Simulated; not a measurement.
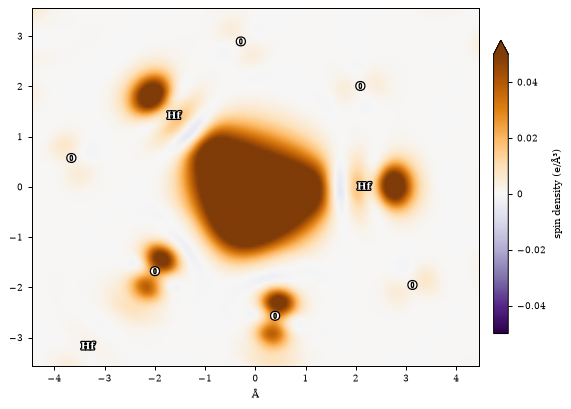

An oxygen vacancy in HfO2 (48-site supercell, charge +1 at the neutral defect's positions). Spin density (up less down): a map on a plane through the defect site (centre) and two of its neighbours; periodic copies of the defect may show near the edges.

Host space group P2_12_12; k mesh 2×2×2, Gaussian smearing of 0.05 eV; spin-polarised; the charge is compensated by a uniform background, with no correction for the cell's size. The host cell comes from a database of computed structures, not from a measurement. Periodic copies of the defect are only 8.7 Å apart, so its states may overlap. The defect started at one place with small seeded moments; other sites and spin states weren't tried.

Method: DFT PBE, scalar-relativistic, plane waves, PAW.

Core electrons are frozen (PAW), so the fields are smoothed inside the atomic spheres.

How large is the moment, and where does it sit?

Answer. The supercell carries 1.0 μB. The unpaired spin has much of its density in the empty site itself. Atomic cells share that density out among the neighbours: about 60 % lies on the four atoms within 2.2 Å of the site, out of 47. The largest shares are on four Hf atoms 2.2 Å from the site (60 % together).

Run times: 7.1 min (charged defect) and 50 s (perfect supercell), on 4 threads of Arm Neoverse N1, with other jobs on the host.
